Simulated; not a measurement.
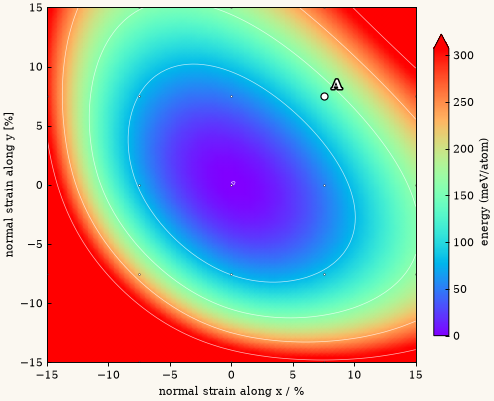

ZnInGaO4 (R3m, No. 160; 7 atoms in the cell). The energy is mapped over two homogeneous strains. The first coordinate is: normal strain along x; the second: normal strain along y. Nothing is relaxed (fractional coordinates fixed). Grid: 5 × 5 points. Points are written as (first, second). Energies are in meV/atom, from the lowest grid point. The band gap closes in part of the range. The calculation used DFT PBEsol, scalar-relativistic, plane waves, PAW. Settings: cutoff 520 eV, k-mesh 9×9×9, gaussian smearing 0.05 eV, no spin polarisation.

In the figure: a smooth colour map with a few white contour lines, dots at the grid points, one colour for all values above the top of the scale, the point A. Between grid points the surface is interpolated.

Which way does the force act at A, and how strong is it?

A, at (7.5 %, 7.5 %), is not a stationary point. The computed force is 16 meV/atom for each 1 % towards smaller values of normal strain along x and 16 meV/atom for each 1 % towards smaller values of normal strain along y.

PAW datasets: the set soft_1.

Timing: the run behind this (7 atoms in its input) took 37 min on 2 threads of Arm Neoverse N1. Launch command: `dft run input.yaml --threads 2 --pin off --max-ram 4096MiB --backend cpu --events-out ev --progress --plain --runs-dir out`. The host was shared with other jobs. The program was a development build.
